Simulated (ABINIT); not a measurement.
# Nb (Im-3m) in ABINIT: convergence with pawecutdg

Aim: find how far pawecutdg must go before the results for Nb settle, at LDA. This setting moves, with any that are tied to it; all else stays.

Program: ABINIT 10.8.3 (patched build). These are calculated values, not measurements. Logs are shortened: lines on timing, memory, paths and dates and some standing lists are left out, and cuts for length are marked. The log counts tension as positive stress, the text compression.

## 1. The crystal as given

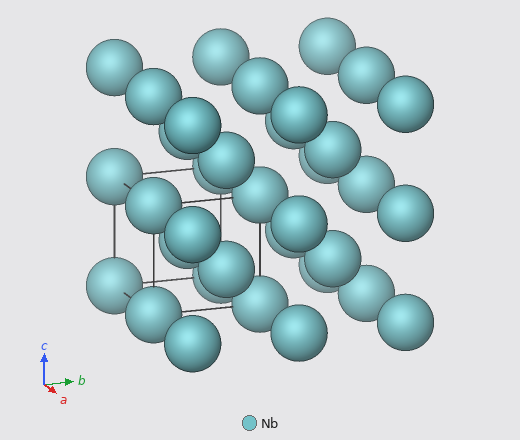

The structure, seen slightly off an axis (niobium teal).

## 2. With pawecutdg 16 Ha

The input, run.abi:

```
# Pseudopotentials
pp_dirpath "./"
pseudos "Nb.LDA_PW-JTH.xml"

# Structure
acell 5.4462775076 5.4462775076 5.4462775076
rprim
    -0.5773502692     0.5773502692     0.5773502692
     0.5773502692    -0.5773502692     0.5773502692
     0.5773502692     0.5773502692    -0.5773502692
ntypat 1
znucl 41
natom 1
typat 1
xred
     0.0000000000     0.0000000000     0.0000000000

# Plane-wave basis
ecut 16.0
pawecutdg 16.0

# k points
kptopt 1
ngkpt 11 11 11
nshiftk 1
shiftk 0.0 0.0 0.0

# Exchange and correlation
ixc 7

# Bands and occupations
nband 11
occopt 3
tsmear 0.1 eV

# SCF cycle
nstep 100
tolvrs 1.0e-9

# Output
iomode 3
prtwf 0
prtden 0
prteig 0
prtebands 0
enunit 2
```

Potentials or basis: JTH PAW LDA v2.0.

Command:

```
> abinit run.abi > log 2>&1
```

run.abo:

```text
.Version 10.8.3 of ABINIT
 Symmetries : space group Im -3 m (#229); Bravais cI (body-center cubic)
================================================================================
 Values of the parameters that define the memory need of the present run
     intxc =       0    ionmov =       0      iscf =      17    lmnmax =      18
     lnmax =       6     mgfft =      20  mpssoang =       3    mqgrid =    3001
     natom =       1  nloc_mem =       2    nspden =       1   nspinor =       1
    nsppol =       1      nsym =      48    n1xccc =       1    ntypat =       1
    occopt =       3   xclevel =       1
       mpw =         392          nfft =        8000          nkpt =          56
 PAW method is used; the additional fine FFT grid is defined by:
   mgfftf=        20    nfftf =      8000
================================================================================
================================================================================

--------------------------------------------------------------------------------
------------- Echo of variables that govern the present computation ------------
--------------------------------------------------------------------------------
 -outvars: echo values of preprocessed input variables --------
            acell      5.4462775076E+00  5.4462775076E+00  5.4462775076E+00 Bohr
              amu      9.29063800E+01
             ecut      1.60000000E+01 Hartree
           enunit           2
                       outvar_i_n : Printing only first  50 k-points.
              ixc           7
                       outvar_i_n : Printing only first  50 k-points.
         kptrlatt       11    0    0      0   11    0      0    0   11
          kptrlen      5.99090526E+01
            natom           1
            nband          11
            ngfft          20      20      20
          ngfftdg          20      20      20
             nkpt          56
            nstep         100
             nsym          48
           ntypat           1
                       prtocc : prtvol=0, do not print more k-points.
           occopt           3
        pawecutdg      1.60000000E+01 Hartree
           prtden           0
        prtebands           0
[... 155 lines left out ...]

--- !EnergyTerms
iteration_state     : {dtset: 1, }
comment             : Components of total free energy in Hartree
kinetic             :  1.30614906531525E+01
hartree             :  8.86604018713459E+00
xc                  : -6.52193037387618E+00
Ewald energy        : -4.88987198703749E+01
psp_core            :  1.61618081097979E+00
local_psp           : -4.01063525759350E+01
PAW spherical_terms :  1.42628483726179E+01
internal            : -5.77204427963013E+01
'-kT*entropy'       : -1.99364536611393E-03
total_energy        : -5.77224364416674E+01
total_energy_eV     : -1.57070751307330E+03
...

--- !EnergyTermsDC
iteration_state     : {dtset: 1, }
comment             : '"Double-counting" decomposition of free energy'
band_energy         : -4.56826039401981E+00
Ewald energy        : -4.88987198703749E+01
psp_core            :  1.61618081097979E+00
xc_dc               : -7.67846103366711E+00
PAW spherical_terms :  1.80879318764035E+00
internal            : -5.77204672994416E+01
'-kT*entropy'       : -1.99364536611393E-03
total_energy_dc     : -5.77224609448078E+01
total_energy_dc_eV  : -1.57070817983772E+03
...

--- !EnergyTermsWithPAWCore
iteration_state     : {dtset: 1, }
comment             : 'Components of total free energy, including PAW core contributions'
Total energy        : -3.81595764326267E+03
Total energy DC     : -3.81595766776581E+03
Total energy (eV)   : -1.03837497329124E+05
Total energy DC (eV): -1.03837497995888E+05
...

 Cartesian components of stress tensor (hartree/bohr^3)
  sigma(1 1)=  4.10877049E-04  sigma(3 2)=  0.00000000E+00
  sigma(2 2)=  4.10877049E-04  sigma(3 1)=  0.00000000E+00
  sigma(3 3)=  4.10877049E-04  sigma(2 1)=  0.00000000E+00

-Cartesian components of stress tensor (GPa)         [Pressure= -1.2088E+01 GPa]
- sigma(1 1)=  1.20884201E+01  sigma(3 2)=  0.00000000E+00
- sigma(2 2)=  1.20884201E+01  sigma(3 1)=  0.00000000E+00
- sigma(3 3)=  1.20884201E+01  sigma(2 1)=  0.00000000E+00

== END DATASET(S) ==============================================================
================================================================================

 -outvars: echo values of variables after computation  --------
            acell      5.4462775076E+00  5.4462775076E+00  5.4462775076E+00 Bohr
           etotal     -5.7722460945E+01
            fcart     -0.0000000000E+00 -0.0000000000E+00 -0.0000000000E+00
            rprim     -5.7735026920E-01  5.7735026920E-01  5.7735026920E-01
                       5.7735026920E-01 -5.7735026920E-01  5.7735026920E-01
                       5.7735026920E-01  5.7735026920E-01 -5.7735026920E-01
           strten      4.1087704904E-04  4.1087704904E-04  4.1087704904E-04
                       0.0000000000E+00  0.0000000000E+00  0.0000000000E+00
 Calculation completed.
```

Wall time 5.2 s (1 thread of Arm Neoverse V1, shared host); peak memory 0.07 GiB.

Results:

| Quantity | Value |
| --- | --- |
| Free energy | -1570.7082 eV |
| Pressure | -12.1 GPa |
| Band gap on the k mesh | none (metal or under the smearing width) |
| Valence electrons inside the program's atomic spheres | Nb 10.12 (radii [1.1753] Å) |

## 3. With pawecutdg 19.2

run.abi: that of step 2 with these lines changed.

```diff
@@ -19,3 +19,3 @@
 ecut 16.0
-pawecutdg 16.0
+pawecutdg 19.2
```

Potentials or basis: JTH PAW LDA v2.0.

Command:

```
> abinit run.abi > log 2>&1
```

Run time: 5.2 s. Hardware: 1 thread of Arm Neoverse V1, shared host; peak memory 0.07 GiB.

Results (log left out):

```yaml
Free_energy: -1570.7082 eV
Pressure: -12.1 GPa
Band_gap_on_the_k_mesh: none (metal or under the smearing width)
Valence_electrons_inside_the_program's_atomic_spheres: Nb 10.13 (radii [1.1753] Å)
```

## 4. With pawecutdg 24

run.abi: that of step 3 with these lines changed.

```diff
@@ -19,3 +19,3 @@
 ecut 16.0
-pawecutdg 19.2
+pawecutdg 24.0
```

Command:

```
> abinit run.abi > log 2>&1
```

Wall time 5.2 s (1 thread of Arm Neoverse V1, shared host); peak memory 0.07 GiB.

The run converged. Its results:

- Free energy: -1570.7082 eV
- Pressure: -12.1 GPa
- Band gap on the k mesh: none (metal or under the smearing width)
- Valence electrons inside the program's atomic spheres: Nb 10.19 (radii [1.1753] Å)

## 5. With pawecutdg 28.8

run.abi: that of step 4 with these lines changed.

```diff
@@ -19,3 +19,3 @@
 ecut 16.0
-pawecutdg 24.0
+pawecutdg 28.8
```

Command:

```
> abinit run.abi > log 2>&1
```

Wall time 5.2 s (1 thread of Arm Neoverse V1, shared host); peak memory 0.07 GiB.

The run converged. Its results:

```yaml
Free_energy: -1570.7082 eV
Pressure: -12.1 GPa
Band_gap_on_the_k_mesh: none (metal or under the smearing width)
Valence_electrons_inside_the_program's_atomic_spheres: Nb 10.14 (radii [1.1753] Å)
```

## 6. With pawecutdg 35.2

run.abi: that of step 5 with these lines changed.

```diff
@@ -19,3 +19,3 @@
 ecut 16.0
-pawecutdg 28.8
+pawecutdg 35.2
```

Potentials or basis: JTH PAW LDA v2.0.

Command:

```
> abinit run.abi > log 2>&1
```

Run time: 5.3 s. Hardware: 1 thread of Arm Neoverse V1, shared host; peak memory 0.07 GiB.

It converged, with:

```yaml
Free_energy: -1570.7082 eV
Pressure: -12.1 GPa
Band_gap_on_the_k_mesh: none (metal or under the smearing width)
Valence_electrons_inside_the_program's_atomic_spheres: Nb 10.14 (radii [1.1753] Å)
```

## 7. With pawecutdg 43.2

run.abi: that of step 6 with these lines changed.

```diff
@@ -19,3 +19,3 @@
 ecut 16.0
-pawecutdg 35.2
+pawecutdg 43.2
```

Command:

```
> abinit run.abi > log 2>&1
```

It took 5.3 s on 1 thread of Arm Neoverse V1, shared host; peak memory 0.08 GiB.

Results (log left out):

* Free energy: -1570.7082 eV
* Pressure: -12.1 GPa
* Band gap on the k mesh: none (metal or under the smearing width)
* Valence electrons inside the program's atomic spheres: Nb 10.16 (radii [1.1753] Å)

## 8. With pawecutdg 52.8

run.abi: that of step 7 with these lines changed.

```diff
@@ -19,3 +19,3 @@
 ecut 16.0
-pawecutdg 43.2
+pawecutdg 52.8
```

Command:

```
> abinit run.abi > log 2>&1
```

Wall time 5.6 s (1 thread of Arm Neoverse V1, shared host); peak memory 0.08 GiB.

It converged, with:

```yaml
Free_energy: -1570.7082 eV
Pressure: -12.1 GPa
Band_gap_on_the_k_mesh: none (metal or under the smearing width)
Valence_electrons_inside_the_program's_atomic_spheres: Nb 10.16 (radii [1.1753] Å)
```

## 9. Result

| pawecutdg | energy less the tightest run, at zero smearing (meV/atom) | SCF cycles | CPU time (s) | peak memory (GiB) |
| --- | --- | --- | --- | --- |
| 16 Ha | 0.06 | 8 | 5.2 | 0.07 |
| 19.2 | 0.06 | 8 | 5.2 | 0.07 |
| 24 | 0.04 | 8 | 5.2 | 0.07 |
| 28.8 | 0.03 | 8 | 5.2 | 0.07 |
| 35.2 | 0.01 | 8 | 5.3 | 0.07 |
| 43.2 | 0.01 | 8 | 5.3 | 0.08 |
| 52.8 | 0.00 | 8 | 5.6 | 0.08 |

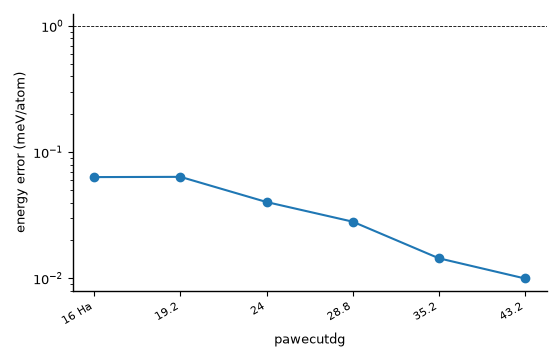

Size of the energy error against the tightest run, which is left out; errors under 0.01 meV/atom are drawn at 0.01, and the dashed line marks 1 meV/atom.

Against the tightest run, the energy stays within 1 meV/atom from 16 Ha on. The tightest run that finished is the yardstick and may itself not be fully converged.
